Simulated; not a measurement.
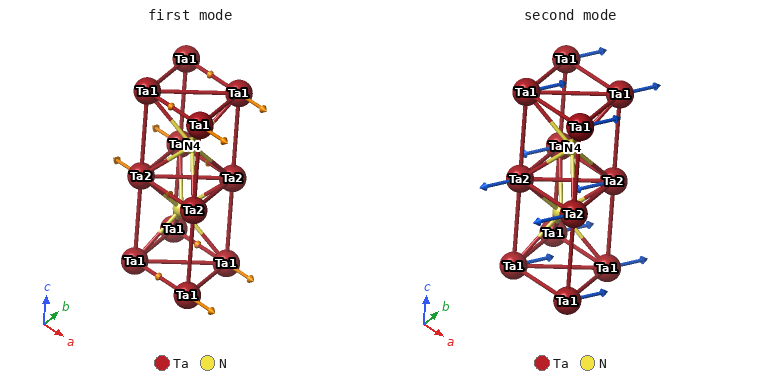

The system is TaN (P6_3/mmc, No. 194; 4 atoms in the cell); the picture shows the reference structure; its two panels give the patterns of the first and the second mode as arrows. The energy is mapped over two normal modes frozen in (zone-centre modes of the 4-atom cell of this scan). First axis: amplitude of mode 4 (149 cm⁻¹), largest displacement. Second axis: amplitude of mode 5 (149 cm⁻¹), largest displacement. Nothing is relaxed (the cell and all other modes fixed). The scan uses a 7 × 7 grid; 16 points were computed and 33 follow by symmetry. Points are written as (first, second). Energies: eV per cell, counted from the lowest grid point. Theory: DFT PBEsol, scalar-relativistic, plane waves, PAW. Settings: cutoff 520 eV, k-mesh 15×15×8 in the order of the run's cell vectors, gaussian smearing 0.15 eV, no spin polarisation.

Its coordinates:

```yaml
crystal:
  lattice:
    - [2.88918, 0.00000, 0.00000]
    - [-1.44459, 2.50210, 0.00000]
    - [0.00000, 0.00000, 5.86002]
  atoms:
    - { symbol: Ta, position: [0.00000, 0.00000, 0.00000] }
    - { symbol: Ta, position: [0.00000, 0.00000, 0.50000] }
    - { symbol: N, position: [0.33333, 0.66667, 0.25000] }
    - { symbol: N, position: [0.66667, 0.33333, 0.75000] }
```

The input of one point:

```yaml
crystal:
  lattice:
    - [2.8891806446, 0.0, 0.0]
    - [-1.4445903223, 2.5021038344, 0.0]
    - [0.0, 0.0, 5.8600190937]
  atoms:
    - { symbol: Ta, position: [0.0, 0.0, 0.0] }
    - { symbol: Ta, position: [0.0, 0.0, 0.5] }
    - { symbol: "N", position: [0.3333333333, 0.6666666667, 0.25] }
    - { symbol: "N", position: [0.6666666667, 0.3333333333, 0.75] }
basis:
  ecutwfc: 520.0
kpoints:
  mp_grid: { grid: [15, 15, 8] }
hamiltonian:
  xc: pbesol
  pseudopotentials: { kind: paw, paw: { folder: soft_1 } }
scf:
  occupations: { method: gaussian, width: 0.15 }
output:
  forces: true
  stress: true
  eigenvalues: true
  write_density: true
  write_potential: true
  elf: true
  volumetric_format: npy
```

Range: amplitude of mode 4 (149 cm⁻¹), largest displacement from −0.142 to 0.142 Å; amplitude of mode 5 (149 cm⁻¹), largest displacement from −0.142 to 0.142 Å.

Question: Predict the map.

Answer: The lowest grid point is at (0.000 Å, 0.000 Å). No other kind of well shows on this grid. The highest grid point, (−0.142 Å, −0.142 Å), lies 0.569 eV above the lowest.

```
second ↓, first →  −0.142  −0.095  −0.047  0.000  0.047  0.095  0.142
            0.142   0.569   0.416   0.322  0.291  0.322  0.416  0.569
            0.095   0.416   0.260   0.163  0.131  0.163  0.260  0.416
            0.047   0.322   0.163   0.066  0.033  0.066  0.163  0.322
            0.000   0.291   0.131   0.033  0.000  0.033  0.131  0.291
           −0.047   0.322   0.163   0.066  0.033  0.066  0.163  0.322
           −0.095   0.416   0.260   0.163  0.131  0.163  0.260  0.416
           −0.142   0.569   0.416   0.322  0.291  0.322  0.416  0.569
```

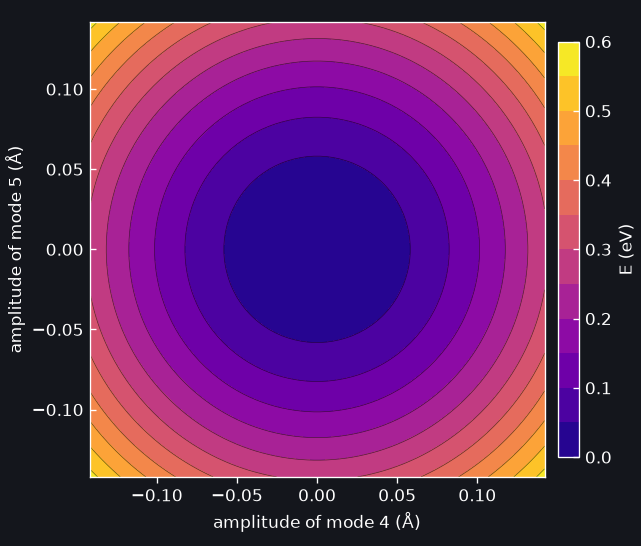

Drawn: filled contours. Between grid points the surface is interpolated.

Time for the 16 points that were run: 12 min on 2 threads of Arm Neoverse N1, with other jobs on the host.
